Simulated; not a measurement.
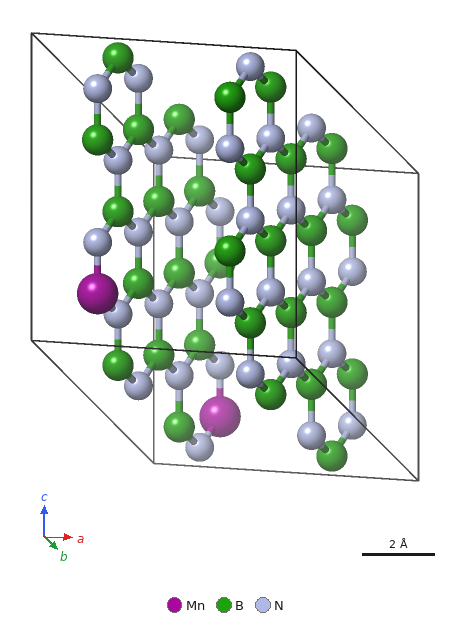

**Figure 1.** The starting structure (ball-and-stick view of the cell of the calculation, seen at an oblique angle). Near neighbours in the crystal (not all of them lie inside the picture): Mn has 3 N at 1.45 Å; B has 3 N at 1.45 Å; N has 3 B at 1.45 Å; N has 2 B at 1.45 Å and 1 Mn at 1.45 Å.

# Geometry relaxation, with input and output: MnB$_{23}$N$_{24}$ (part 1 of 4)

- system: MnB$_{23}$N$_{24}$ (defect cell, 48 atoms in the cell)
- method: DFT PBE, scalar-relativistic, plane waves, PAW, spin-polarised

The structure derives from a Materials Project entry. It belongs to a series of runs on one base structure; here: Mn on a B site (c), charge +0, atoms relaxed at the host's cell.

### Output
```
Engine: dft, aarch64-unknown-linux-gnu
Pseudopotentials: kind: paw
Pseudopotential: Mn, paw, valence charge 15, recommended cutoff 420 eV (normal), Mn.paw
Pseudopotential: B, paw, valence charge 3, recommended cutoff 420 eV (normal), B.paw
Pseudopotential: N, paw, valence charge 5, recommended cutoff 420 eV (normal), N.paw
Functional definition: PBE
  parameter kappa = 0.804
  parameter beta = 0.06672455060314922
  exchange = pbe_x(kappa = kappa, mu = beta*pi^2/3)
  correlation = pbe_c(beta = beta)
Crystal: 48 atoms, lattice volume = 547.198 Å³
Basis set: ecut = 420 eV, 10701 PW (Γ), exchange–correlation on 120×120×120 points (8 copies of the dense FFT grid, shifted against one another)
Bands: 152, of which v1, the nominal top of the filled ones, is band 102 counted from 1 (101 counted from 0)
Symmetry: 12 space group operations
Space group: P-62m (ITA 189), of the structure as read, at distance tolerance 8.2e-5 Å
Magnetic group: BNS 189.221 (UNI 1451), of the structure as read, at distance tolerance 8.2e-5 Å
k-points: 4 of 8
Non-local potential: Mn, projectors of the file, l = 0: 3, l = 1: 2, l = 2: 3, l = 3: 1
Non-local potential: B, projectors of the file, l = 0: 2, l = 1: 2, l = 2: 1
Non-local potential: N, projectors of the file, l = 0: 2, l = 1: 2, l = 2: 1
PAW form: soft (Blöchl's): semilocal exchange-correlation on the pseudo side does not see the compensation charge
PAW one-centre angular grid: Mn, 590 points (default); XC on 64 Gauss nodes
PAW one-centre angular grid: B, 110 points (default); XC on 64 Gauss nodes
PAW one-centre angular grid: N, 110 points (default); XC on 64 Gauss nodes
Starting moments: Σ|m| = 4 μB on 1 of 48 sites
Initial wavefunctions: pseudopotential atomic-orbital guess
Functional: x = pbe(κ = 0.804, μ = 0.2195149727645171), c = pbe(β = 0.06672455060314922)
SCF iter   1: F=—  HF=-16772.320227 eV  |F-HF|=—  |Δ(HF+E_count)|=         —  Δρ=6.94e-2 (↑6.87e-2 ↓6.94e-2)  dr2=1.12e2  dr2_m=3.13e-1  M=4.000 μB ∫|m|=4.040 μB  β_m=0.30  ethr=3.10e-3  ⟨swp⟩=5.6  Hψ=5307  notcnv=0  defer=191
Mixer restart at iter 1: flushing history
preconditioner: auto → Resta (q_TF=auto, 2.315 Å⁻¹)  ε∞=2.8  [insulator: Δε(μ)=0.018 eV  Ē_g=16.356 eV  σ=0.010 eV  W_gap=0.63  n_scr=108 (ndim 8)  ℏωp=22.2 eV  f_vac=0.096  D(μ)=22.37/eV (n_scr^D=198)  ε∞_Penn≈2.8]
spin=Collinear: Resta preconditioning applied to the charge; magnetization (m = ρ↑ − ρ↓) channel mixes plain (no charge-response kernel on spin).
SCF iter   2: F=—  HF=-16751.010160 eV  |F-HF|=—  |Δ(HF+E_count)|=    2.13e1  Δρ=4.10e-2 (↑3.66e-2 ↓4.10e-2)  dr2=3.47e1  dr2_m=5.74e-1  M=3.578 μB ∫|m|=3.709 μB  β_m=0.46  ethr=3.10e-3  ⟨swp⟩=3.0  Hψ=2291  notcnv=0  defer=358
preconditioner: auto → Kerker (q_TF=auto, 2.315 Å⁻¹)  [metal: Δε(μ)=0.009 eV  Ē_g=15.761 eV  σ=0.010 eV  W_gap=0.48  n_scr=108 (ndim 8)  ℏωp=22.2 eV  f_vac=0.103  D(μ)=58.53/eV (n_scr^D=778)]
spin=Collinear: Kerker preconditioning applied to the charge; magnetization (m = ρ↑ − ρ↓) channel mixes plain (no charge-response kernel on spin).
SCF iter   3: F=—  HF=-16746.727189 eV  |F-HF|=—  |Δ(HF+E_count)|=    4.28e0  Δρ=2.66e-2 (↑2.38e-2 ↓2.66e-2)  dr2=5.31e0  dr2_m=1.99e0  M=2.000 μB ∫|m|=2.681 μB  β_m=0.73  ethr=3.10e-3  ⟨swp⟩=3.1  Hψ=2320  notcnv=0  defer=345
SCF iter   4: F=—  HF=-16748.200038 eV  |F-HF|=—  |Δ(HF+E_count)|=    1.47e0  Δρ=5.91e-3 (↑5.91e-3 ↓5.80e-3)  dr2=1.37e0  dr2_m=6.00e-2  M=2.000 μB ∫|m|=2.300 μB  β_m=0.76  ethr=2.60e-3  ⟨swp⟩=2.4  Hψ=2215  notcnv=0  defer=350
SCF iter   5: F=—  HF=-16747.969014 eV  |F-HF|=—  |Δ(HF+E_count)|=   2.31e-1  Δρ=4.85e-3 (↑4.85e-3 ↓4.24e-3)  dr2=3.99e-1  dr2_m=1.36e-2  M=2.000 μB ∫|m|=2.245 μB  β_m=0.85  ethr=6.70e-4  ⟨swp⟩=3.5  Hψ=1738  notcnv=0  defer=345
SCF iter   6: F=—  HF=-16748.136299 eV  |F-HF|=—  |Δ(HF+E_count)|=   1.67e-1  Δρ=3.96e-3 (↑3.96e-3 ↓2.30e-3)  dr2=2.86e-1  dr2_m=5.95e-3  M=2.000 μB ∫|m|=2.242 μB  β_m=0.75  ethr=1.96e-4  ⟨swp⟩=3.1  Hψ=2306  notcnv=0  defer=350
SCF iter   7: F=—  HF=-16748.116842 eV  |F-HF|=—  |Δ(HF+E_count)|=         —  Δρ=2.05e-3 (↑1.29e-3 ↓2.05e-3)  dr2=9.37e-2  dr2_m=1.24e-3  M=2.000 μB ∫|m|=2.257 μB  β_m=0.75  ethr=1.40e-4  ⟨swp⟩=3.5  Hψ=2120  notcnv=0  defer=350
Mixer restart at iter 7: flushing history
preconditioner: auto → Resta (q_TF=auto, 2.315 Å⁻¹)  ε∞=3.1  [insulator: Δε(μ)=0.964 eV  Ē_g=15.173 eV  σ=0.010 eV  W_gap=1.00  n_scr=108 (ndim 8)  ℏωp=22.2 eV  f_vac=0.220  D(μ)=0.00/eV (n_scr^D=0)  ε∞_Penn≈3.1]
spin=Collinear: Resta preconditioning applied to the charge; magnetization (m = ρ↑ − ρ↓) channel mixes plain (no charge-response kernel on spin).
SCF iter   8: F=—  HF=-16748.140873 eV  |F-HF|=—  |Δ(HF+E_count)|=   2.40e-2  Δρ=2.53e-3 (↑2.53e-3 ↓1.57e-3)  dr2=8.50e-2  dr2_m=1.38e-3  M=2.000 μB ∫|m|=2.264 μB  β_m=0.63  ethr=4.59e-5  ⟨swp⟩=3.0  Hψ=2302  notcnv=0  defer=349
SCF iter   9: F=—  HF=-16748.127044 eV  |F-HF|=—  |Δ(HF+E_count)|=   1.38e-2  Δρ=8.78e-4 (↑8.78e-4 ↓7.79e-4)  dr2=2.10e-2  dr2_m=7.99e-5  M=2.000 μB ∫|m|=2.264 μB  β_m=0.64  ethr=4.17e-5  ⟨swp⟩=3.0  Hψ=2124  notcnv=0  defer=349
SCF iter  10: F=—  HF=-16748.130192 eV  |F-HF|=—  |Δ(HF+E_count)|=   3.15e-3  Δρ=5.07e-4 (↑4.07e-4 ↓5.07e-4)  dr2=6.32e-3  dr2_m=9.61e-5  M=2.000 μB ∫|m|=2.268 μB  β_m=0.57  ethr=1.03e-5  ⟨swp⟩=2.9  Hψ=2271  notcnv=0  defer=349
SCF iter  11: F=—  HF=-16748.130351 eV  |F-HF|=—  |Δ(HF+E_count)|=   1.59e-4  Δρ=9.75e-5 (↑9.41e-5 ↓9.75e-5)  dr2=3.66e-4  dr2_m=3.17e-7  M=2.000 μB ∫|m|=2.270 μB  β_m=0.77  ethr=3.10e-6  ⟨swp⟩=2.0  Hψ=1859  notcnv=0  defer=349
SCF iter  12: F=—  HF=-16748.130462 eV  |F-HF|=—  |Δ(HF+E_count)|=   1.11e-4  Δρ=2.89e-5 (↑2.89e-5 ↓2.75e-5)  dr2=2.77e-5  dr2_m=8.19e-8  M=2.000 μB ∫|m|=2.271 μB  β_m=0.80  ethr=1.79e-7  ⟨swp⟩=2.0  Hψ=1883  notcnv=0  defer=349
SCF iter  13: F=—  HF=-16748.130470 eV  |F-HF|=—  |Δ(HF+E_count)|=   8.09e-6  Δρ=1.22e-5 (↑1.22e-5 ↓9.79e-6)  dr2=3.31e-6  dr2_m=3.77e-8  M=2.000 μB ∫|m|=2.271 μB  β_m=0.78  ethr=1.36e-8  ⟨swp⟩=2.5  Hψ=1971  notcnv=0  defer=349
SCF iter  14: F=-16748.130470 eV  HF=-16748.130470 eV  |F-HF|=4.24e-8  |Δ(HF+E_count)|=   3.38e-7  Δρ=4.26e-6 (↑3.62e-6 ↓4.26e-6)  dr2=4.26e-7  dr2_m=2.50e-9  M=2.000 μB ∫|m|=2.271 μB  ethr=1.62e-9  ⟨swp⟩=30.5  Hψ=15718  notcnv=0
SCF 1 converged in 14 iterations: F = -16748.130470 eV  dr2 = 4.26e-7
  greatest PAW one-centre occupation: 1.006 electrons in one spin orbital (limit 2), on the Mn atom at site 0 (counted from 0), in its partial waves of l = 1
relax step   1: F+E_penalty+E_count = -16748.13046990 eV  Δ(F+E_penalty+E_count) = +0.000e0 eV  max|allowed force component| = 1.770e1 eV/Å  Δτ_max = 0.0000 Å  (14 SCF iters, dr2 threshold 1.56e-5 eV, accepted)
Initial density: handed on by an earlier stage of this run
Starting moments: Σ|m| = 4 μB on 1 of 48 sites; this step starts from the density that it was given
Initial wavefunctions: those handed on with the density
iter 1 solved again at ethr=2.80e-4 eV; its pass at ethr=3.10e-3 eV (dr2=5.71e-1 eV) is discarded
SCF iter   1: F=—  HF=-16751.726850 eV  |F-HF|=—  |Δ(HF+E_count)|=         —  Δρ=8.71e-3 (↑8.71e-3 ↓5.20e-3)  dr2=5.70e-1  dr2_m=5.65e-2  M=2.000 μB ∫|m|=2.292 μB  β_m=0.30  ethr=2.80e-4  ⟨swp⟩=1.1  Hψ=4444  notcnv=0  defer=309
preconditioner: auto → Resta (q_TF=auto, 2.315 Å⁻¹)  ε∞=3.2  [insulator: Δε(μ)=0.868 eV  Ē_g=14.976 eV  σ=0.010 eV  W_gap=1.00  n_scr=108 (ndim 8)  ℏωp=22.2 eV  f_vac=0.226  D(μ)=0.00/eV (n_scr^D=0)  ε∞_Penn≈3.2]
spin=Collinear: Resta preconditioning applied to the charge; magnetization (m = ρ↑ − ρ↓) channel mixes plain (no charge-response kernel on spin).
SCF iter   2: F=—  HF=-16751.693580 eV  |F-HF|=—  |Δ(HF+E_count)|=   3.33e-2  Δρ=4.78e-3 (↑3.65e-3 ↓4.78e-3)  dr2=1.92e-1  dr2_m=2.30e-2  M=2.000 μB ∫|m|=2.287 μB  β_m=0.35  ethr=2.80e-4  ⟨swp⟩=2.8  Hψ=1908  notcnv=0  defer=320
SCF iter   3: F=—  HF=-16751.987469 eV  |F-HF|=—  |Δ(HF+E_count)|=   2.94e-1  Δρ=3.46e-3 (↑2.48e-3 ↓3.46e-3)  dr2=9.31e-2  dr2_m=1.54e-2  M=2.000 μB ∫|m|=2.287 μB  β_m=0.60  ethr=9.42e-5  ⟨swp⟩=2.8  Hψ=2245  notcnv=0  defer=334
SCF iter   4: F=—  HF=-16752.324451 eV  |F-HF|=—  |Δ(HF+E_count)|=   3.37e-1  Δρ=1.68e-3 (↑8.36e-4 ↓1.68e-3)  dr2=4.19e-2  dr2_m=1.30e-3  M=2.000 μB ∫|m|=2.285 μB  β_m=0.76  ethr=4.57e-5  ⟨swp⟩=3.8  Hψ=2136  notcnv=0  defer=347
SCF iter   5: F=—  HF=-16752.349162 eV  |F-HF|=—  |Δ(HF+E_count)|=   2.47e-2  Δρ=4.49e-4 (↑4.49e-4 ↓3.09e-4)  dr2=2.37e-3  dr2_m=1.31e-4  M=2.000 μB ∫|m|=2.283 μB  β_m=0.67  ethr=2.05e-5  ⟨swp⟩=4.0  Hψ=2320  notcnv=0  defer=343
SCF iter   6: F=—  HF=-16752.348808 eV  |F-HF|=—  |Δ(HF+E_count)|=   3.54e-4  Δρ=2.79e-4 (↑2.79e-4 ↓1.51e-4)  dr2=8.68e-4  dr2_m=2.66e-5  M=2.000 μB ∫|m|=2.282 μB  β_m=0.84  ethr=1.16e-6  ⟨swp⟩=2.0  Hψ=1980  notcnv=0  defer=344
SCF iter   7: F=—  HF=-16752.349022 eV  |F-HF|=—  |Δ(HF+E_count)|=   2.14e-4  Δρ=2.93e-5 (↑2.06e-5 ↓2.93e-5)  dr2=1.01e-5  dr2_m=3.75e-7  M=2.000 μB ∫|m|=2.281 μB  β_m=0.80  ethr=4.25e-7  ⟨swp⟩=2.0  Hψ=2063  notcnv=0  defer=344
SCF iter   8: F=-16752.349017 eV  HF=-16752.349023 eV  |F-HF|=5.09e-6  |Δ(HF+E_count)|=   4.50e-7  Δρ=1.89e-5 (↑1.89e-5 ↓1.39e-5)  dr2=7.12e-6  dr2_m=7.00e-8  M=2.000 μB ∫|m|=2.281 μB  ethr=4.95e-9  ⟨swp⟩=20.5  Hψ=12012  notcnv=0
SCF 2 converged in 8 iterations: F = -16752.349017 eV  dr2 = 7.12e-6
[... from here on the iterations of each SCF are left out, up to the last one ...]
relax step   2: F+E_penalty+E_count = -16752.34901750 eV  Δ(F+E_penalty+E_count) = -4.219e0 eV  max|allowed force component| = 8.274e0 eV/Å  Δτ_max = 0.1081 Å  (8 SCF iters, dr2 threshold 1.00e-4 eV, accepted)
preconditioner: auto → Resta (q_TF=auto, 2.315 Å⁻¹)  ε∞=3.2  [insulator: Δε(μ)=0.433 eV  Ē_g=14.920 eV  σ=0.010 eV  W_gap=1.00  n_scr=108 (ndim 8)  ℏωp=22.2 eV  f_vac=0.227  D(μ)=0.00/eV (n_scr^D=0)  ε∞_Penn≈3.2]
spin=Collinear: Resta preconditioning applied to the charge; magnetization (m = ρ↑ − ρ↓) channel mixes plain (no charge-response kernel on spin).
SCF 3 converged in 8 iterations: F = -16753.834529 eV  dr2 = 7.28e-6
relax step   3: F+E_penalty+E_count = -16753.83452864 eV  Δ(F+E_penalty+E_count) = -1.486e0 eV  max|allowed force component| = 8.586e-1 eV/Å  Δτ_max = 0.1505 Å  (8 SCF iters, dr2 threshold 1.00e-4 eV, accepted)
preconditioner: auto → Resta (q_TF=auto, 2.315 Å⁻¹)  ε∞=3.2  [insulator: Δε(μ)=0.486 eV  Ē_g=14.915 eV  σ=0.010 eV  W_gap=1.00  n_scr=108 (ndim 8)  ℏωp=22.2 eV  f_vac=0.227  D(μ)=0.00/eV (n_scr^D=0)  ε∞_Penn≈3.2]
spin=Collinear: Resta preconditioning applied to the charge; magnetization (m = ρ↑ − ρ↓) channel mixes plain (no charge-response kernel on spin).
SCF 4 converged in 7 iterations: F = -16753.870876 eV  dr2 = 1.90e-5
relax step   4: F+E_penalty+E_count = -16753.87087591 eV  Δ(F+E_penalty+E_count) = -3.635e-2 eV  max|allowed force component| = 9.990e-2 eV/Å  Δτ_max = 0.0171 Å  (7 SCF iters, dr2 threshold 4.61e-5 eV, accepted)
SCF iter   1: F=—  HF=-16753.871240 eV  |F-HF|=—  |Δ(HF+E_count)|=         —  Δρ=9.76e-5 (↑9.76e-5 ↓9.63e-5)  dr2=2.86e-4  dr2_m=2.44e-7  M=2.000 μB ∫|m|=2.350 μB  β_m=0.65  ethr=1.15e-6  ⟨swp⟩=2.0  Hψ=2287  notcnv=0  defer=227
preconditioner: auto → Resta (q_TF=auto, 2.315 Å⁻¹)  ε∞=3.2  [insulator: Δε(μ)=0.490 eV  Ē_g=14.915 eV  σ=0.010 eV  W_gap=1.00  n_scr=108 (ndim 8)  ℏωp=22.2 eV  f_vac=0.227  D(μ)=0.00/eV (n_scr^D=0)  ε∞_Penn≈3.2]
spin=Collinear: Resta preconditioning applied to the charge; magnetization (m = ρ↑ − ρ↓) channel mixes plain (no charge-response kernel on spin).
SCF iter   2: F=—  HF=-16753.871417 eV  |F-HF|=—  |Δ(HF+E_count)|=   1.77e-4  Δρ=3.29e-5 (↑3.29e-5 ↓2.76e-5)  dr2=1.22e-5  dr2_m=1.01e-7  M=2.000 μB ∫|m|=2.350 μB  β_m=0.50  ethr=1.40e-7  ⟨swp⟩=2.0  Hψ=1989  notcnv=0  defer=240
SCF iter   3: F=—  HF=-16753.871421 eV  |F-HF|=—  |Δ(HF+E_count)|=   4.75e-6  Δρ=1.14e-5 (↑1.12e-5 ↓1.14e-5)  dr2=1.27e-6  dr2_m=6.56e-8  M=2.000 μB ∫|m|=2.350 μB  β_m=0.54  ethr=5.98e-9  ⟨swp⟩=2.0  Hψ=2036  notcnv=0  defer=240
SCF iter   4: F=—  HF=-16753.871424 eV  |F-HF|=—  |Δ(HF+E_count)|=   2.79e-6  Δρ=8.87e-6 (↑6.22e-6 ↓8.87e-6)  dr2=1.30e-6  dr2_m=1.95e-8  M=2.000 μB ∫|m|=2.350 μB  β_m=0.72  ethr=6.24e-10  ⟨swp⟩=2.0  Hψ=1714  notcnv=0  defer=240
SCF iter   5: F=—  HF=-16753.871427 eV  |F-HF|=—  |Δ(HF+E_count)|=   2.97e-6  Δρ=4.11e-6 (↑3.09e-6 ↓4.11e-6)  dr2=3.15e-7  dr2_m=2.41e-8  M=2.000 μB ∫|m|=2.350 μB  β_m=0.85  ethr=6.24e-10  ⟨swp⟩=3.0  Hψ=2061  notcnv=0  defer=239
SCF iter   6: F=—  HF=-16753.871427 eV  |F-HF|=—  |Δ(HF+E_count)|=   4.60e-7  Δρ=3.18e-6 (↑2.31e-6 ↓3.18e-6)  dr2=1.79e-7  dr2_m=2.26e-9  M=2.000 μB ∫|m|=2.350 μB  β_m=0.83  ethr=1.55e-10  ⟨swp⟩=2.0  Hψ=1960  notcnv=0  defer=239
SCF iter   7: F=—  HF=-16753.871427 eV  |F-HF|=—  |Δ(HF+E_count)|=   1.27e-8  Δρ=8.83e-7 (↑8.83e-7 ↓5.41e-7)  dr2=9.08e-9  dr2_m=1.90e-10  M=2.000 μB ∫|m|=2.350 μB  β_m=0.92  ethr=8.75e-11  ⟨swp⟩=3.0  Hψ=2065  notcnv=0  defer=239
SCF iter   8: F=-16753.871427 eV  HF=-16753.871427 eV  |F-HF|=8.15e-10  |Δ(HF+E_count)|=   6.87e-9  Δρ=2.29e-7 (↑2.29e-7 ↓1.99e-7)  dr2=9.93e-10  dr2_m=3.46e-12  M=2.000 μB ∫|m|=2.350 μB  ethr=4.45e-12  ⟨swp⟩=13.2  Hψ=8178  notcnv=0
SCF 5 converged in 8 iterations: F = -16753.871427 eV  dr2 = 9.93e-10
relax step   5: F+E_penalty+E_count = -16753.87142749 eV  Δ(F+E_penalty+E_count) = -5.516e-4 eV  max|allowed force component| = 1.268e-2 eV/Å  Δτ_max = 0.0012 Å  (8 SCF iters, accepted)
```

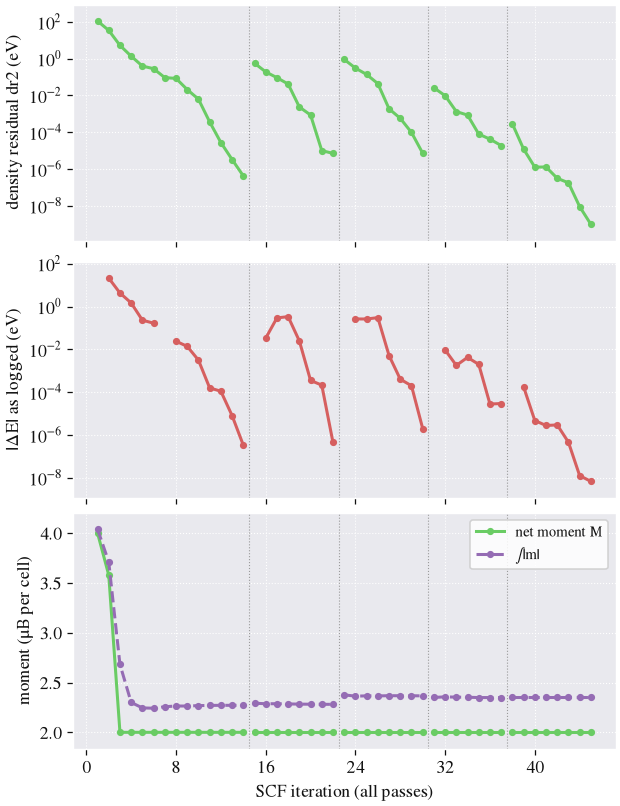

**Figure 2.** Convergence of the self-consistent field: density residual dr2, size of the energy change and magnetic moment against the SCF iteration. The dotted lines part the SCF passes of the relaxation: geometry steps, rejected trials and re-solves on a re-selected basis. The 5 passes take 7 to 14 iterations each, 45 in all. The net moment goes from 4.0 to 2.0 μB per cell.

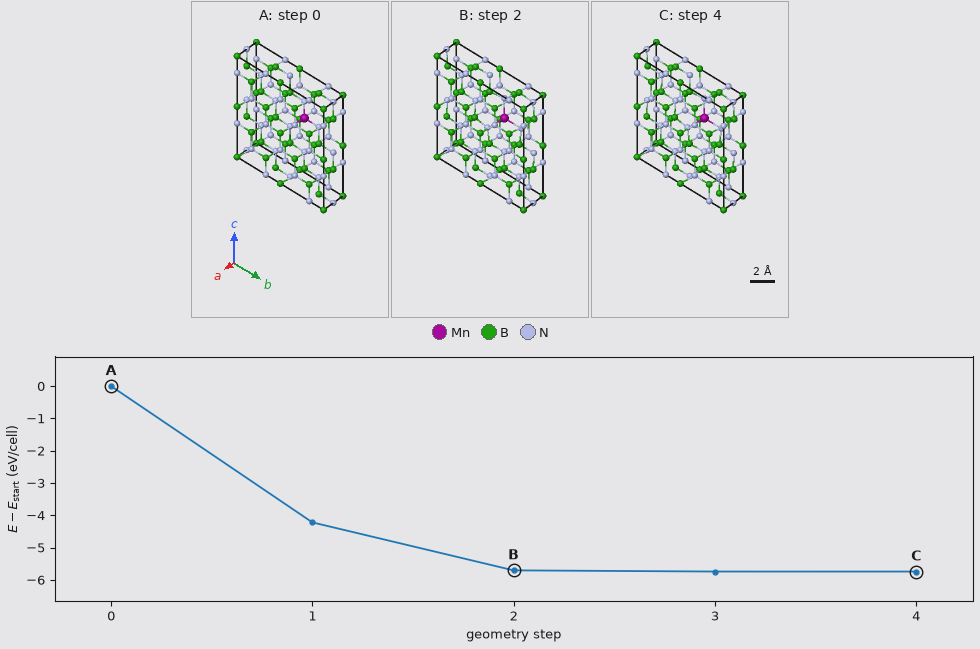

**Figure 3.** Frames of the relaxation (ball-and-stick view of the cell of the calculation (origin shifted), seen slightly off an axis) above the curves, on which the letters mark them (the first geometry is step 0 here and step 1 in the log).

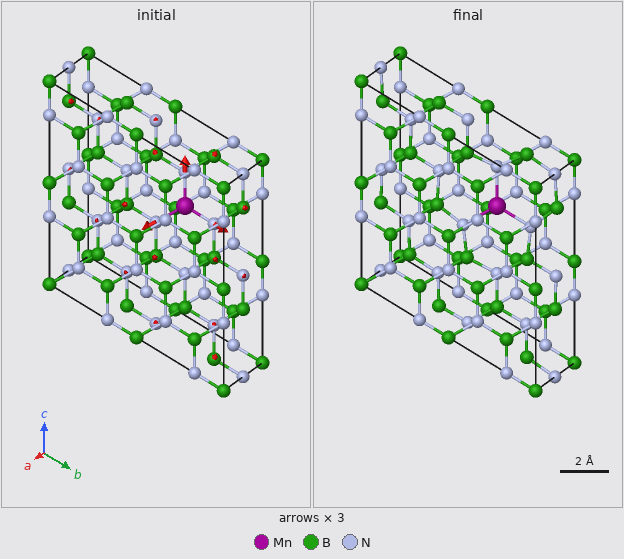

**Figure 4.** Before (left) and after (right) the relaxation, at one scale (ball-and-stick view of the cell of the calculation (origin shifted), seen slightly off an axis). The red arrows give the displacements, magnified 3 times. The largest moves, 0.24 Å, are those of N37, N42 and N48. By element the largest moves are N 0.24 Å, B 0.08 Å. Mn stays in place. The cell stays as it was. Distances before and after: Mn1–N37 1.450 → 1.692 Å, B10–N37 1.450 → 1.407 Å, B7–N39 1.450 → 1.420 Å, B10–N46 1.450 → 1.426 Å. Among the angles that change: B11–N48–B12 120.0° → 133.1°, N41–B4–N42 120.0° → 112.3°, B3–N40–B4 120.0° → 127.2°. The energy falls by 5.741 eV per cell of the calculation in 4 geometry steps. The largest force component goes from 18 to 0.013 eV/Å. (Atoms are counted from 1 in the order of the input.)

```
SCF converged after 8 iterations
Magnetization: 2.0000 μB (103.0000 up, 101.0000 down)
Absolute magnetization: 2.3543 μB (∫|ρ↑−ρ↓|, with the PAW one-centre terms)
Spin contamination: 0.0246 ħ² per cell (⟨S²⟩ above its minimum at these occupations)
```

A run of the PBE relaxation behind this (48 atoms in its input) needed 1.9 min (wall time) on 4 threads of Arm Neoverse V1, with a peak memory of 2.1 GiB. The command was `dft run input.yaml --threads 4 --pin off --max-ram 6144MiB --backend cpu --events-out ev --progress --plain --runs-dir out`. The machine was shared with other jobs. The program was a development build.
